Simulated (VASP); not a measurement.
# Energy of VRu along an even scaling of the cell

System: VRu (P4/mmm, 2 atoms in the cell).
Method: Kohn-Sham DFT of a periodic cell, PBE, VASP PAW PBE potentials, recommended, spin-polarised (VASP 6.6.1).

The 7 runs differ only in the geometry, by an even scaling of the cell at fixed fractional positions. The structure derives from an entry of the Crystallography Open Database.

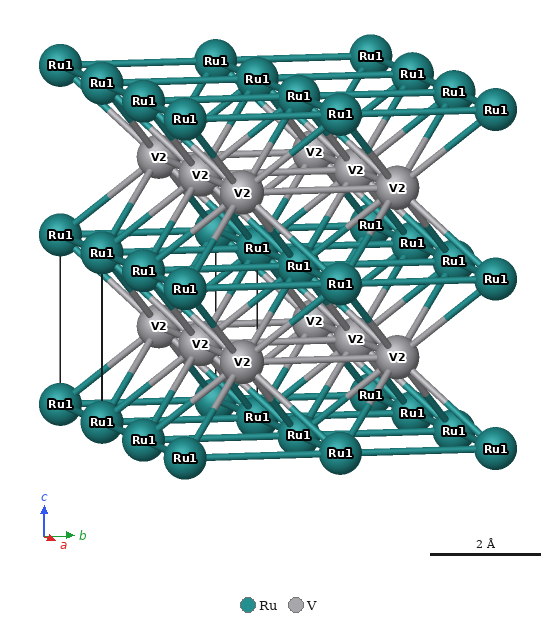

Figure 1. The structure of run 4 (ball-and-stick view of the cell of the calculation, repeated 3 × 2 × 2, seen slightly off an axis; atoms are numbered from 1 in the order of the input).

**INCAR of run 4**
```
PREC = Accurate ; ENCUT = 520
EDIFF = 1E-7 ; ISMEAR = -1
SIGMA = 0.05 ; LREAL = F
LASPH = T ; NELM = 150
ALGO = Normal ; ISIF = 2
LWAVE = F ; LCHARG = T
ISPIN = 2 ; MAGMOM = 1 2
LORBIT = 11 ; LMAXMIX = 4
GGA = PE ; LELF = T
LVHAR = T ; NBANDS = 24
```

**KPOINTS of run 4**
```
regular mesh
0
Gamma
  9 9 9
```

**POSCAR of run 4**
```
VRu
1.0
    2.9440000000      0.0000000000      0.0000000000
    0.0000000000      2.9440000000      0.0000000000
    0.0000000000      0.0000000000      3.1260000000
Ru V
1 1
Direct
    0.0000000000      0.0000000000      0.0000000000
    0.5000000000      0.5000000000      0.5000000000
```

Command:
```bash
cat potpaw_PBE.64/Ru_pv/POTCAR potpaw_PBE.64/V_sv/POTCAR > POTCAR
mpirun -np 1 vasp_std > vasp.out
```

Run 3 has the same physical settings and fractional positions; its lattice vectors (Å) are:
```
   2.924241    0.000000    0.000000
   0.000000    2.924241    0.000000
   0.000000    0.000000    3.105020
```

**Results, with one run withheld**

| run | volume per atom (Å³) | free energy per atom, from the lowest run given (meV) | pressure (GPa) |
| --- | --- | --- | --- |
| 1 | 12.734 | 48.74 | 18.98 |
| 2 | 13.005 | 22.19 | 12.32 |
| 3 | 13.276 | ? | ? |
| 4 | 13.547 | 0.00 | 1.04 |
| 5 | 13.818 | 2.27 | −3.80 |
| 6 | 14.089 | 12.24 | −8.10 |
| 7 | 14.360 | 29.11 | −11.96 |

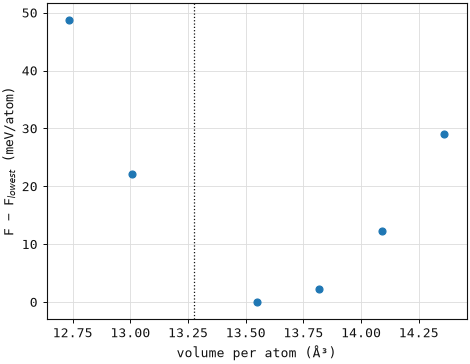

Figure 2. Free energy per atom of the runs given; the dotted line marks run 3.

Fit the runs given and predict run 3.

A cubic polynomial in V^(−2/3) (the Birch–Murnaghan form), fitted to the 6 runs given, misses them by under 0.01 meV per atom. With x = V^(−2/3) − 0.17575 Å⁻², it reads F = −0.13606 + 455.29 x + 7.7183e+05 x² + 9.9964e+05 x³ (meV per atom). At run 3 it gives 6.31 meV per atom, and the run itself gives 6.32. The slope of the fit gives a pressure −dF/dV of 6.46 GPa there, and the run prints 6.36 GPa. The two needn't agree exactly: the fit is approximate, and the printed stress carries an error of its own. The fit has its minimum at 13.607 Å³ per atom, where V d²F/dV² gives 248 GPa. Cell shape and fractional positions are held, so this is the stiffness under even scaling; the relaxed bulk modulus wasn't computed.

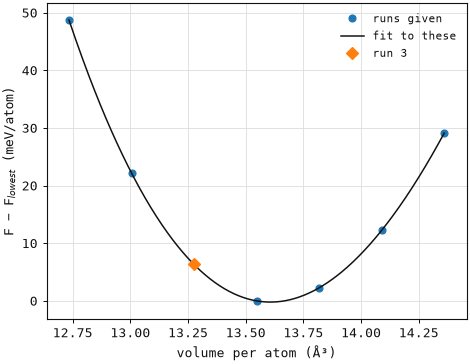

Figure 3. The fit and the withheld run.

**OSZICAR and lines of OUTCAR (run 3)**
```
N       E                     dE             d eps       ncg     rms          rms(c)
DAV:   1     0.299649538083E+03    0.29965E+03   -0.15639E+04  7208   0.127E+03
DAV:   2    -0.136255318583E+02   -0.31328E+03   -0.30250E+03  7520   0.412E+02
DAV:   3    -0.205836337901E+02   -0.69581E+01   -0.69280E+01  8936   0.712E+01
DAV:   4    -0.206236829185E+02   -0.40049E-01   -0.40039E-01  7656   0.573E+00
DAV:   5    -0.206241378325E+02   -0.45491E-03   -0.45491E-03  8440   0.563E-01    0.243E+01
DAV:   6    -0.219208034062E+02   -0.12967E+01   -0.25347E+01  7896   0.347E+01    0.207E+01
DAV:   7    -0.193312029066E+02    0.25896E+01   -0.33900E+01  7968   0.415E+01    0.888E+00
[...]
DAV:  16    -0.186575728589E+02   -0.36980E-05   -0.68008E-06  8224   0.126E-02    0.117E-02
DAV:  17    -0.186575739278E+02   -0.10689E-05   -0.67838E-07  7896   0.387E-03    0.114E-02
DAV:  18    -0.186575800305E+02   -0.61027E-05   -0.18519E-05  8120   0.205E-02    0.125E-02
DAV:  19    -0.186575947691E+02   -0.14739E-04   -0.22271E-04  8232   0.718E-02    0.156E-02
DAV:  20    -0.186576011672E+02   -0.63981E-05   -0.90533E-05  8600   0.437E-02    0.595E-03
DAV:  21    -0.186576032432E+02   -0.20760E-05   -0.15727E-05  8304   0.172E-02    0.515E-03
DAV:  22    -0.186576041759E+02   -0.93272E-06   -0.29868E-05  8352   0.255E-02    0.286E-03
DAV:  23    -0.186576044539E+02   -0.27799E-06   -0.19833E-06  8032   0.707E-03    0.521E-04
DAV:  24    -0.186576044842E+02   -0.30247E-07   -0.25567E-07  4624   0.217E-03
   1 F= -.18657604E+02 E0= -.18643345E+02  d E =-.285196E-01  mag=     0.0001
[... from OUTCAR:]
  free energy    TOTEN  =       -18.65760448 eV
  energy without entropy =      -18.62908491  energy(sigma->0) =      -18.64334469
 E-fermi :  12.2070     XC(G=0): -13.6333     alpha+bet :-19.7179
  free  energy   TOTEN  =       -18.6576044842 eV
  energy  without entropy=      -18.6290849055  energy(sigma->0) =      -18.64334469
```

Wall times with 2 atoms in the input: PBE single point, 54 s; PBE equation of state (6 runs), 62 s to 1.7 min each. They ran on one MPI rank of Intel Xeon Platinum 8488C (Sapphire Rapids). The times give a sense of scale, and aren't a controlled comparison. The hosts were shared with other jobs.
